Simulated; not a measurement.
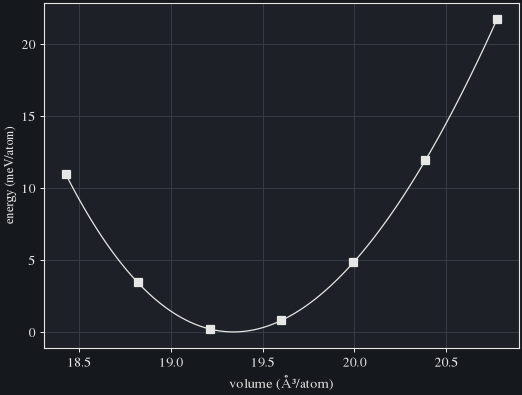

The figure shows the energy against volume.

Calculation: plane-wave DFT, no spin polarisation; energies at scaled volumes of the given cell, shape and fractions fixed, counted from the fit's minimum, third-order Birch-Murnaghan fit. Level: RPBE with D4.

Question: For which of these solids was it computed?
A. ZnS, P6_3mc (No. 186)
B. Al, Fm-3m (No. 225)
C. Ga₂O₃, C2/m (No. 12)

Answer: A, ZnS: energy from 0.21 meV/atom to 21.74 meV/atom, V0 19.34 Å³/atom, B0 74.4 GPa. The others give: Ga₂O₃, energy from 0.01 meV/atom to 44.24 meV/atom, V0 10.64 Å³/atom, B0 190 GPa; Al, energy from 0.00 meV/atom to 58.42 meV/atom, V0 15.61 Å³/atom, B0 91.4 GPa.

For Al, limits of the calculation: the fit and the printed pressures may not fully agree, or the minimum may lie near the end of the range; the functional was run on potentials made for another functional.

For Ga₂O₃, limits of the calculation: the functional was run on potentials made for another functional; the atomic fractions, and in a volume scan the shape, are frozen while scaling, which makes layered, chain and framework solids too stiff.

For ZnS, limits of the calculation: the functional was run on potentials made for another functional; the atomic fractions, and in a volume scan the shape, are frozen while scaling, which makes layered, chain and framework solids too stiff.

Run times: 3 timed runs behind this (RPBE+D4 equation of state) took 3.2 s to 5 min of wall time each, on 2 threads of various AMD EPYC and Arm Neoverse processors. The hosts were shared, so the times are rough. The program was a development build.
